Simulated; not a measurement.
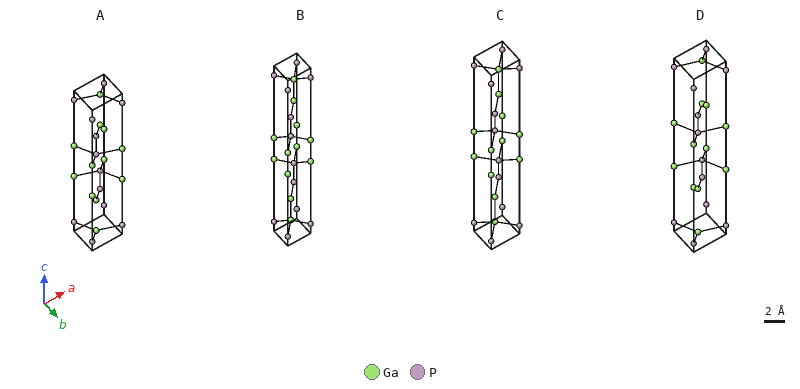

4 geometries from one relaxation of a crystal of GaP (set up in R-3m), in shuffled order. A ball-and-stick model of the conventional cell (3 times the calculation's cell), seen from a free direction. Lengths and directions refer to the drawn axes.

Case: relaxed kmesh: [1, 1, 1] Gamma-centred.

Method: DFT PBE, scalar-relativistic, plane waves, PAW. (plane-wave cutoff 420 eV; k-point mesh 1 × 1 × 1; occupations gaussian; smearing width 0.02 eV; no spin polarisation; cell and atoms relaxed; force threshold 0.01 eV/Å; at most 60 steps)

**Put them in the order of the run, from the start to the converged end.**

B, C, A, D. They are steps 0, 5, 11, 28, at +13.066 eV per cell of the calculation, +3.964 eV per cell of the calculation, +1.434 eV per cell of the calculation relative to the last. Over 24 accepted moves (28 points after the start) the energy falls by 13.066 eV per cell of the calculation. The largest force component goes from 3.2 to 0.0009 eV/Å. Pressure: 25.13 GPa at the start and 0.00 GPa at the end. The line search rejected the trial step at point 15 of the run, counted from 0. At 3 points the geometry stayed and the basis and grid were re-selected for the new cell (energy shift of 0.627 eV per cell of the calculation at most each time). The largest moves relative to the cell, 1.22 Å, are those of Ga atoms. Largest moves by element: Ga 1.22 Å, P 0.14 Å. Cell: a = b 3.886 → 5.519 Å (+42.0 %), c 19.292 → 20.176 Å (+4.6 %). Volume +110.9 %. Among the contacts that change: Ga–Ga 2.494 → 5.048 Å, Ga–P 2.403 → 3.191 Å, P–P 2.214 → 2.033 Å. Near contacts open: Ga–Ga (2.49 → 5.05 Å). The space group stays R-3m (No. 166). The run took 30 s on 1 thread of Arm Neoverse V1 (shared host), peak memory 0.34 GiB.

Limits of the set-up: the k-point mesh may be coarse for a cell with partly filled bands.
